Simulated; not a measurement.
# Band-structure calculation, with input and output: HfO2

The run: band-structure calculation of HfO2 (P4₂/nmc, 6 atoms in the cell). Method and program: DFT, PBE, plane waves, PAW, no spin polarisation.

The structure derives from a Materials Project entry. The geometry comes from this level: r2SCAN.

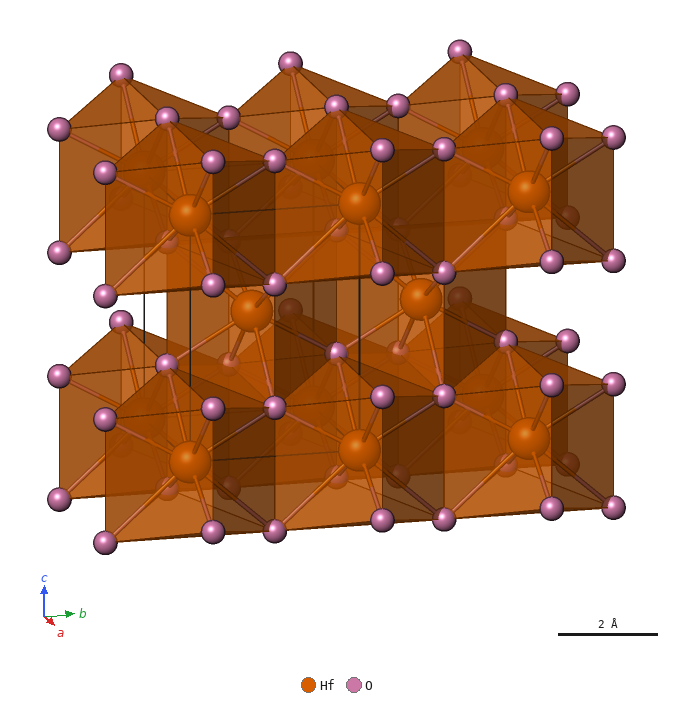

*The input geometry (polyhedral view of the cell of the calculation, repeated 1 × 2 × 1, seen slightly off an axis; polyhedra are completed across the faces of the cell). An atom can appear more than once, as a periodic image.*

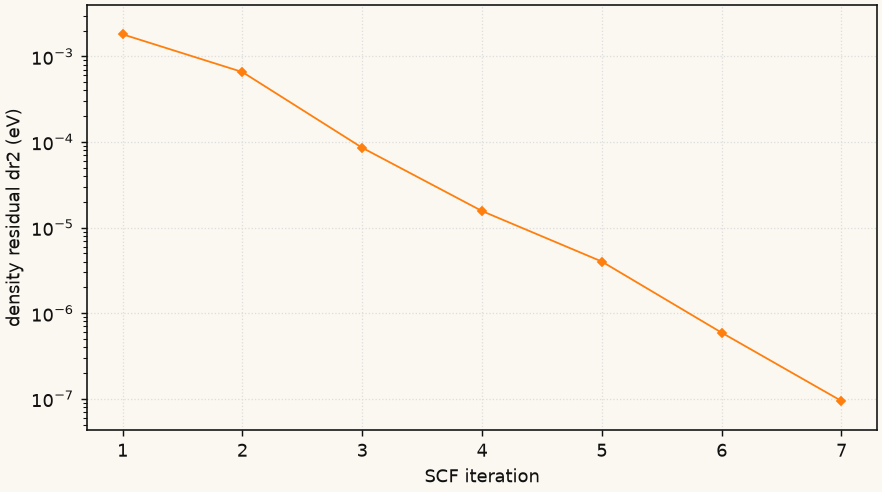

*Convergence of the self-consistent field: density residual dr2 against the SCF iteration.*

The residual falls at every step.

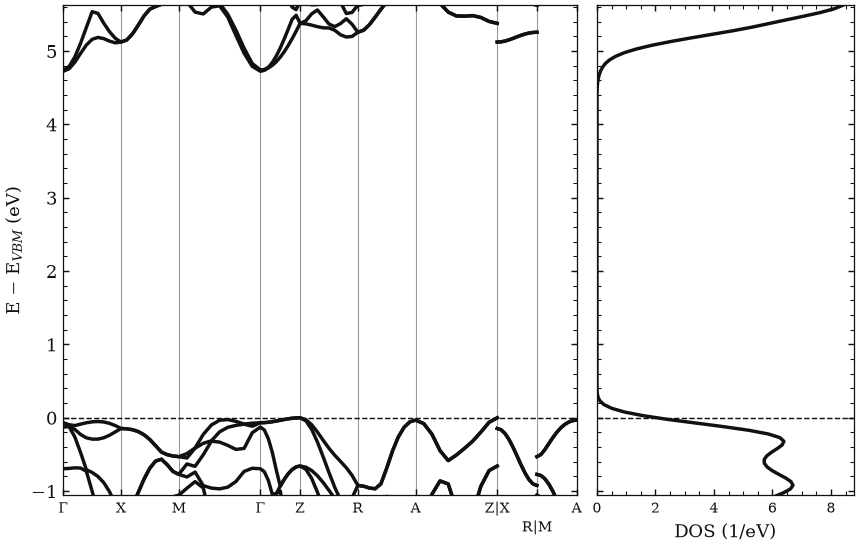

*Band structure along Γ–X–M–Γ–Z–R–A–Z|X–R|M–A and density of states (the curve is built from the levels of the k mesh with Gaussians 0.3 eV wide, which also blur the band edges), with energies from the valence-band top.*

There is a gap of 4.73 eV on this path, indirect, from Z to Γ.

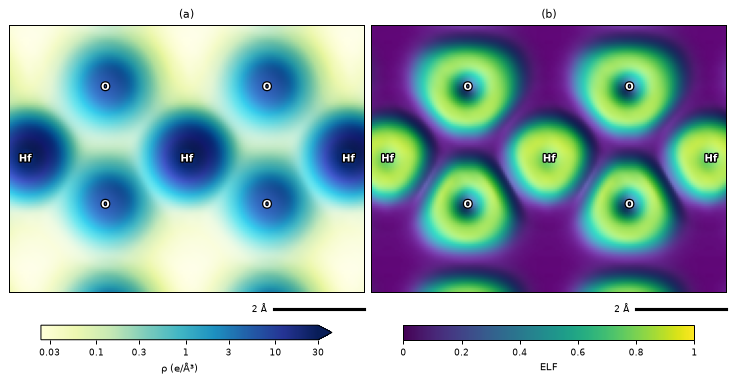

*(a) valence pseudo-density; (b) ELF on the (010) plane of the conventional cell.*

Hf–O (2.06 Å): the density is about 0.83 e/Å³ at the midpoint; the ELF peaks at about 0.85 in the valence shell of O, 0.6 Å from its nucleus, and drops to about 0.20 between the two atoms. Hf–O (2.39 Å): the density is about 0.34 e/Å³ at the midpoint; the ELF peaks at about 0.85 in the valence shell of O, 0.6 Å from its nucleus, and drops to about 0.10 between the two atoms (a largely ionic contact). Away from the nuclei the density in this plane falls to 0.02 e/Å³ at its lowest. The strong features right at Hf lie inside the PAW spheres (semicore, d or f shells) and say nothing about bonding. In a PAW calculation such maps are meaningful between the atoms, not at the nuclei.

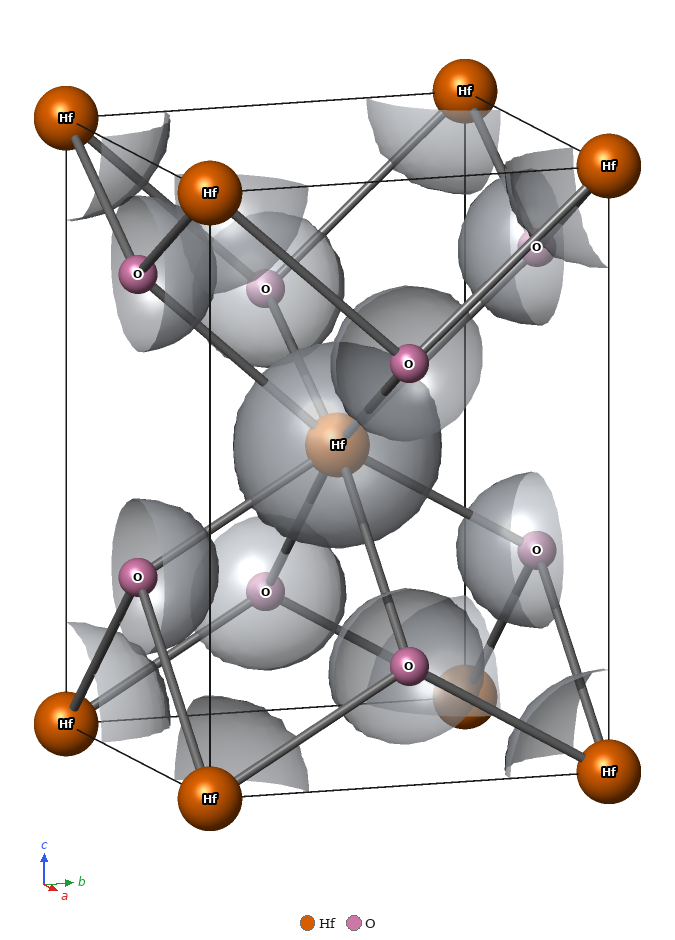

*Isosurface of the valence charge density (pseudo) at 1.5 e/Å³ (grey), seen slightly off an axis. Sticks mark near contacts. The outline is the cell set on symmetry axes.*

At this value the density breaks into separate islands; it holds about 75 % of the electrons treated as valence (semicore included). It is pinched off along the Hf–O (2.06 Å) and Hf–O (2.39 Å) contacts. On the grid the lowest density along these lines, outside the cores, is 0.78 e/Å³ (Hf–O, 2.06 Å) and 0.33 e/Å³ (Hf–O, 2.39 Å).

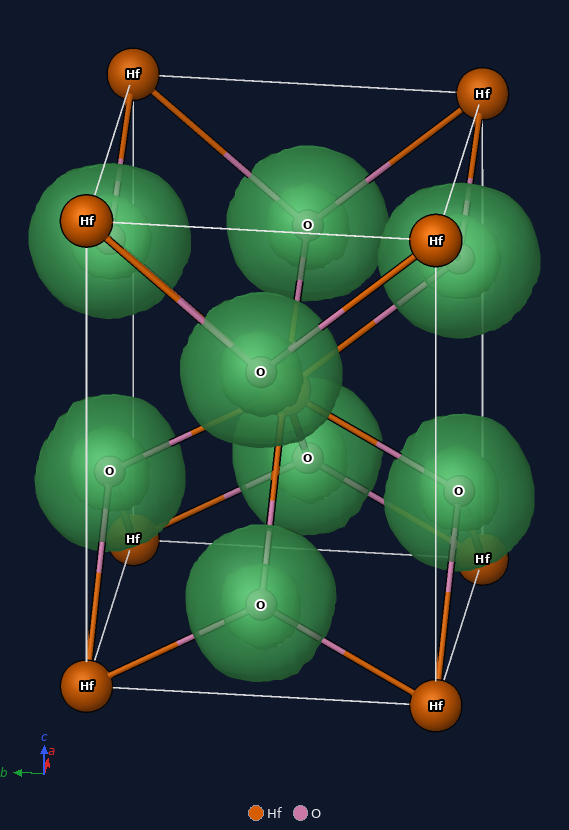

*Isosurface of the ELF at 0.75 (green), seen at an oblique angle. Only the valence region is drawn (cores and ρ < 0.01 e/Å³ removed). Sticks mark near contacts. The outline is the cell set on symmetry axes.*

Values along some short contacts: Hf–O (2.06 Å): the ELF peaks at about 0.85 in the valence shell of O, 0.6 Å from its nucleus, and drops to about 0.20 between the two atoms. Hf–O (2.39 Å): the ELF peaks at about 0.85 in the valence shell of O, 0.6 Å from its nucleus, and drops to about 0.10 between the two atoms, which marks a largely ionic contact.

These pictures come from the run below.

### Input
```yaml
crystal:
  lattice:
    - [3.5766926678, 0.0, 0.0]
    - [0.0, 3.5766926678, 0.0]
    - [0.0, 0.0, 5.2022244079]
  atoms:
    - { symbol: Hf, position: [0.5, 0.5, 0.5] }
    - { symbol: Hf, position: [0.0, 0.0, 0.0] }
    - { symbol: O, position: [0.0, 0.5, 0.6962101032] }
    - { symbol: O, position: [0.5, 0.0, 0.8037898968] }
    - { symbol: O, position: [0.5, 0.0, 0.3037898968] }
    - { symbol: O, position: [0.0, 0.5, 0.1962101032] }
kpoints:
  mp_grid: { grid: [8, 8, 6] }
  band_path:
    path:
      - [[0.0, 0.0, 0.0], [-4.381017437327e-52, 0.5, 0.0], [0.5, 0.5, 0.0], [0.0, 0.0, 0.0], [0.0, 0.0, 0.5], [-4.381017437327e-52, 0.5, 0.5], [0.5, 0.5, 0.5], [0.0, 0.0, 0.5]]
      - [[-4.381017437327e-52, 0.5, 0.0], [-4.381017437327e-52, 0.5, 0.5]]
      - [[0.5, 0.5, 0.0], [0.5, 0.5, 0.5]]
    npoints: 10
hamiltonian:
  xc: pbe
scf:
  occupations: { method: fermi_dirac, width: 0.02 }
  n_extra_bands: 5
output:
  forces: true
  stress: true
  eigenvalues: true
  write_density: true
  write_potential: true
  elf: true
  volumetric_format: npy
```

Launched with:
```bash
dft run input.yaml --threads 4 --pin off --max-ram 5529MiB --backend cpu --events-out ev --progress --plain --runs-dir out
```

### What the program printed
```
scf.n_extra_bands = 5 over 38 filled bands (N_el = 76.0): the run solves 43 bands
Engine: dft, aarch64-unknown-linux-gnu
Pseudopotentials: kind: paw
Pseudopotential: Hf, paw, valence charge 26, recommended cutoff 420 eV (normal), Hf.paw
Pseudopotential: O, paw, valence charge 6, recommended cutoff 420 eV (normal), O.paw
Functional definition: PBE
  parameter kappa = 0.804
  parameter beta = 0.06672455060314922
  exchange = pbe_x(kappa = kappa, mu = beta*pi^2/3)
  correlation = pbe_c(beta = beta)
Crystal: 6 atoms, lattice volume = 66.551 Å³
Basis set: ecut = 420 eV, 1277 PW (Γ), exchange–correlation on 48×48×72 points (8 copies of the dense FFT grid, shifted against one another)
Bands: 43, of which v1, the nominal top of the filled ones, is band 38 counted from 1 (37 counted from 0)
Symmetry: 16 space group operations
Space group: P42/nmc (ITA 137), of the structure as read, at distance tolerance 4.1e-5 Å
k-points: 60 of 384
Non-local potential: Hf, projectors of the file, l = 0: 3, l = 1: 2, l = 2: 2, l = 3: 3
Non-local potential: O, projectors of the file, l = 0: 2, l = 1: 2, l = 2: 1
PAW form: soft (Blöchl's): semilocal exchange-correlation on the pseudo side does not see the compensation charge
PAW one-centre angular grid: Hf, 590 points (default); XC on 64 Gauss nodes
PAW one-centre angular grid: O, 110 points (default); XC on 64 Gauss nodes
Initial density: superposition of atomic densities (neutral atoms: chi_scale 0, normalization atom), corrected by the library's trained network
Initial wavefunctions: pseudopotential atomic-orbital guess
Functional: x = pbe(κ = 0.804, μ = 0.2195149727645171), c = pbe(β = 0.06672455060314922)
SCF iter   1: F=—  HF=-33723.008379 eV  |F-HF|=—  |Δ(HF+E_count)|=         —  Δρ=3.26e-3  dr2=1.81e-3  ethr=1.77e-3  ⟨swp⟩=5.3  Hψ=8259  notcnv=0
preconditioner: auto → Resta (q_TF=auto, 2.789 Å⁻¹)  ε∞=5.9  [insulator: Δε(μ)=4.712 eV  Ē_g=17.391 eV  σ=0.020 eV  W_gap=1.00  n_scr=28 (ndim 8)  ℏωp=38.6 eV  f_vac=0.057  D(μ)=0.00/eV (n_scr^D=0)  ε∞_Penn≈5.9]
SCF iter   2: F=—  HF=-33723.009374 eV  |F-HF|=—  |Δ(HF+E_count)|=   9.95e-4  Δρ=1.75e-3  dr2=6.56e-4  ethr=2.38e-6  ⟨swp⟩=2.2  Hψ=5392  notcnv=0  defer=23
SCF iter   3: F=—  HF=-33723.009817 eV  |F-HF|=—  |Δ(HF+E_count)|=   4.43e-4  Δρ=3.91e-4  dr2=8.56e-5  ethr=8.63e-7  ⟨swp⟩=2.0  Hψ=4393  notcnv=0  defer=23
SCF iter   4: F=—  HF=-33723.009625 eV  |F-HF|=—  |Δ(HF+E_count)|=   1.92e-4  Δρ=1.56e-4  dr2=1.56e-5  ethr=1.13e-7  ⟨swp⟩=2.0  Hψ=4446  notcnv=0  defer=23
SCF iter   5: F=—  HF=-33723.009634 eV  |F-HF|=—  |Δ(HF+E_count)|=   8.42e-6  Δρ=6.93e-5  dr2=4.01e-6  ethr=2.05e-8  ⟨swp⟩=2.1  Hψ=4078  notcnv=0  defer=23
SCF iter   6: F=—  HF=-33723.009637 eV  |F-HF|=—  |Δ(HF+E_count)|=   3.32e-6  Δρ=2.77e-5  dr2=5.92e-7  ethr=5.27e-9  ⟨swp⟩=2.0  Hψ=3738  notcnv=0  defer=23
SCF iter   7: F=-33723.009637 eV  HF=-33723.009637 eV  |F-HF|=9.08e-8  |Δ(HF+E_count)|=   4.36e-7  Δρ=1.45e-5  dr2=9.43e-8  ethr=1.32e-10  ⟨swp⟩=10.8  Hψ=20115  notcnv=0
SCF 1 converged in 7 iterations: F = -33723.009637 eV  dr2 = 9.43e-8
  greatest PAW one-centre occupation: 0.999 electrons in one spin orbital (limit 2), on the Hf atom at site 1 (counted from 0), in its partial waves of l = 0
NSCF: frozen V_eff on 93 k-points
SCF converged after 7 iterations
Free energy (F): -33723.009637 eV
Harris-Foulkes:  -33723.009637 eV  (|F-HF|=9.08e-8)
Internal energy: -33723.009637 eV  (E = F + TS)
E sigma→0 (E₀):  -33723.009637 eV
Fermi energy:    17.265112 eV
--- Per-component energies (eV) ---
  E_band       = 73.593897
  E_kinetic    = 1546.334373
  E_local      = -11679.688807  (includes V_loc(G=0)·N_el)
  E_nonlocal   = -2293.721541
  E_hartree    = 5351.992397
  E_xc         = -896.276092
  E_vxc        = -910.582878  (∫ρ·V_xc dr)
  E_paw        = -14486.882054  (= ΣΔE_a)
  E_vpaw       = 2707.280375  (= ΣTr[D̂ρ^β])
  E_aug_tail   = 0.010084  (compensation charges beyond the density's cutoff)
  E_ewald      = -11264.777996
  E_smearing   = -0.000000  (= −TS)
  E_closure    = -0.000000  (closes the sum)
  Σ components = -33723.009637   (vs F -33723.009637, Δ=0.00e0)
--- Forces (eV/Å), atoms counted from 1 ---
  atom   1  Hf     0.00000000     0.00000000     0.00000000
  atom   2  Hf     0.00000000     0.00000000     0.00000000
  atom   3  O      0.00000000     0.00000000     0.07732204
  atom   4  O      0.00000000     0.00000000    -0.07732204
  atom   5  O      0.00000000     0.00000000    -0.07732204
  atom   6  O      0.00000000     0.00000000     0.07732204
  max |Σ_I F_I| component: 0.00e0 eV/Å
--- Stress (GPa, compression-positive) ---
        5.998350       0.000000       0.000000
        0.000000       5.998350       0.000000
        0.000000       0.000000       5.664343
  P = ⅓ Tr σ = 5.8870 GPa (58.870 kbar)
--- Band table (eV; the first three rows and the last of 60) ---
  k-point 0: bands = ["-45.3277", "-45.3120", "-14.3753", "-14.0154", "-14.0154", "-13.9638", "-13.9094", "-13.9094", "-3.1285", "-1.5503", "-1.2372", "-0.7549", "4.7967", "4.7967", "4.8019", "4.8090", "4.8090", "4.8287", "4.8316", "4.8385", "4.8385", "4.8531", "4.8559", "4.8559", "4.8624", "5.0182", "9.6373", "10.1858", "10.3929", "10.3929", "12.2882", "12.2882", "13.5709", "13.5709", "14.1904", "14.7590", "14.8182", "14.8182", "19.6110", "19.6280", "20.8342", "21.0397", "21.3413"]
  k-point 1: bands = ["-45.3266", "-45.3131", "-14.3499", "-14.0084", "-14.0084", "-13.9937", "-13.9165", "-13.9165", "-3.0177", "-1.4989", "-1.3949", "-0.8007", "4.7977", "4.7977", "4.8018", "4.8099", "4.8099", "4.8303", "4.8376", "4.8376", "4.8414", "4.8515", "4.8529", "4.8545", "4.8545", "4.9999", "9.8820", "10.4493", "10.4650", "10.4650", "12.0262", "12.0262", "13.7651", "13.7842", "13.7842", "14.3392", "14.8350", "14.8350", "19.7073", "19.7580", "20.8369", "20.9249", "21.6876"]
  k-point 2: bands = ["-45.3238", "-45.3160", "-14.2790", "-14.0737", "-13.9892", "-13.9892", "-13.9360", "-13.9360", "-2.7081", "-1.7845", "-1.3554", "-0.9454", "4.8000", "4.8000", "4.8051", "4.8116", "4.8116", "4.8331", "4.8347", "4.8362", "4.8362", "4.8469", "4.8514", "4.8514", "4.8676", "4.9561", "10.5723", "10.6733", "10.6733", "11.1744", "11.5511", "11.5511", "12.7515", "13.3543", "14.0982", "14.0982", "14.8687", "14.8687", "19.9327", "20.1392", "20.6301", "20.8082", "22.4670"]
  k-point 59: bands = ["-45.3095", "-45.3095", "-14.2415", "-14.2415", "-14.2415", "-14.2415", "-14.0628", "-14.0628", "-1.1993", "-1.1993", "-1.1993", "-1.1993", "4.7893", "4.7893", "4.8013", "4.8013", "4.8125", "4.8125", "4.8125", "4.8125", "4.8175", "4.8175", "4.8647", "4.8647", "4.8647", "4.8647", "10.4417", "10.4417", "10.4890", "10.4890", "13.0151", "13.0151", "13.0151", "13.0151", "13.4560", "13.4560", "14.8534", "14.8534", "20.8289", "20.8289", "21.1790", "21.1790", "22.2207"]
```

### File rho_z.tsv
```
# z_ang	rho[e/angstrom^3]
# format = dft-planar-average/11
# lattice	3.576692668	0.000000000	0.000000000
# lattice	0.000000000	3.576692668	0.000000000
# lattice	0.000000000	0.000000000	5.202224408
# sites	6
# site	72	1.788346334	1.788346334	2.601112204
# site	72	0.000000000	0.000000000	0.000000000
# site	8	0.000000000	1.788346334	3.621841192
# site	8	1.788346334	0.000000000	4.181495420
# site	8	1.788346334	0.000000000	1.580383216
# site	8	0.000000000	1.788346334	1.020728988
0.000000	2.146556e0
0.144506	1.986818e0
0.289012	1.593023e0
0.433519	1.159730e0
0.578025	8.602195e-1
0.722531	7.459570e-1
0.867037	7.554096e-1
1.011544	8.072977e-1
1.156050	8.570128e-1
1.300556	8.782792e-1
1.445062	8.570128e-1
1.589569	8.072977e-1
1.734075	7.554096e-1
1.878581	7.459570e-1
2.023087	8.602195e-1
2.167594	1.159730e0
2.312100	1.593023e0
2.456606	1.986818e0
2.601112	2.146556e0
2.745618	1.986818e0
2.890125	1.593023e0
3.034631	1.159730e0
3.179137	8.602195e-1
3.323643	7.459570e-1
3.468150	7.554096e-1
3.612656	8.072977e-1
3.757162	8.570128e-1
3.901668	8.782792e-1
4.046175	8.570128e-1
4.190681	8.072977e-1
4.335187	7.554096e-1
4.479693	7.459570e-1
4.624199	8.602195e-1
4.768706	1.159730e0
4.913212	1.593023e0
5.057718	1.986818e0
```

### File v_z.tsv
```
# z_ang	v_es[eV]	v_tot[eV]
# format = dft-planar-average/11
# xc	pbe
# density_cutoff_ev	1680
# datasets	Hf=:simpson_from_first_knot:soft	O=:simpson_from_first_knot:soft
# lattice	3.576692668	0.000000000	0.000000000
# lattice	0.000000000	3.576692668	0.000000000
# lattice	0.000000000	0.000000000	5.202224408
# sites	6
# site	72	1.788346334	1.788346334	2.601112204
# site	72	0.000000000	0.000000000	0.000000000
# site	8	0.000000000	1.788346334	3.621841192
# site	8	1.788346334	0.000000000	4.181495420
# site	8	1.788346334	0.000000000	1.580383216
# site	8	0.000000000	1.788346334	1.020728988
0.000000	8.158898e0	-3.527469e0
0.144506	8.311006e0	-3.335674e0
0.289012	8.778737e0	-2.811208e0
0.433519	9.103949e0	-2.378082e0
0.578025	9.467426e0	-2.069915e0
0.722531	1.014734e1	-1.566526e0
0.867037	1.076845e1	-1.123769e0
1.011544	1.074495e1	-1.408165e0
1.156050	1.044125e1	-1.913233e0
1.300556	1.037138e1	-2.071570e0
1.445062	1.044125e1	-1.913233e0
1.589569	1.074495e1	-1.408165e0
1.734075	1.076845e1	-1.123769e0
1.878581	1.014734e1	-1.566526e0
2.023087	9.467426e0	-2.069915e0
2.167594	9.103949e0	-2.378082e0
2.312100	8.778737e0	-2.811208e0
2.456606	8.311006e0	-3.335674e0
2.601112	8.158898e0	-3.527469e0
2.745618	8.311006e0	-3.335674e0
2.890125	8.778737e0	-2.811208e0
3.034631	9.103949e0	-2.378082e0
3.179137	9.467426e0	-2.069915e0
3.323643	1.014734e1	-1.566526e0
3.468150	1.076845e1	-1.123769e0
3.612656	1.074495e1	-1.408165e0
3.757162	1.044125e1	-1.913233e0
3.901668	1.037138e1	-2.071570e0
4.046175	1.044125e1	-1.913233e0
4.190681	1.074495e1	-1.408165e0
4.335187	1.076845e1	-1.123769e0
4.479693	1.014734e1	-1.566526e0
4.624199	9.467426e0	-2.069915e0
4.768706	9.103949e0	-2.378082e0
4.913212	8.778737e0	-2.811208e0
5.057718	8.311006e0	-3.335674e0
```

### Summary

| quantity | value |
| --- | --- |
| outcome | converged |
| space group (tolerance 0.01 Å) | P4₂/nmc (137) |
| electrons treated | 76 |
| free energy | −33723.0096 eV |
| Fermi energy | 17.265 eV |
| gap on the k-point mesh | 4.73 eV |
| pressure | 5.89 GPa |
| largest force (length of the vector) | 0.077 eV/Å |
| hardware | 4 threads of Arm Neoverse V2, 24 GiB of memory available, shared host |
| wall time | 3.9 s (CPU time 15 s) |
| peak memory | 0.48 GiB |

### Remarks

Spin–orbit coupling is left out, which matters for Hf. The cell is under a pressure of 5.9 GPa at this level, so it is not at its volume of zero pressure.
